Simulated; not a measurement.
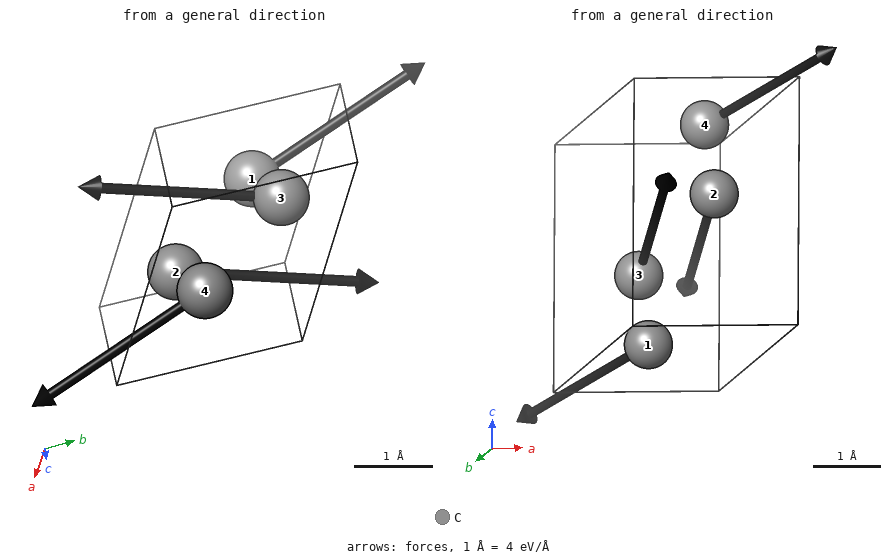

An orthographic spheres-only view of the structure, from two general directions. The lines enclose the simulation cell; boundary atoms appear with their images. The arrows are the computed forces on the atoms.

System: C. The numbers come from DFT PBE, scalar-relativistic, plane waves, PAW, using wavefunction cutoff 420 eV, Brillouin-zone sampling on a 12×12×6 mesh, Gaussian smearing of 0.02 eV, no spin polarisation.

Is the structure at a minimum of the energy?

No. The atoms still feel forces of up to about 9.4 eV/Å, far above a usual threshold of 0.01 to 0.03 eV/Å.

Where is the maximum force, and how large is it?

All C atoms, about 9.4 eV/Å.

Provenance: an entry, possibly a prediction, of the Crystallography Open Database. The cell was then strained or its atoms displaced on purpose. It was run through an electronic-structure code as a DFT input.

Timing: the PBE single point behind this (4 atoms in its input) took 3.3 s of wall time on one thread (processor not recorded). The program was a development build.
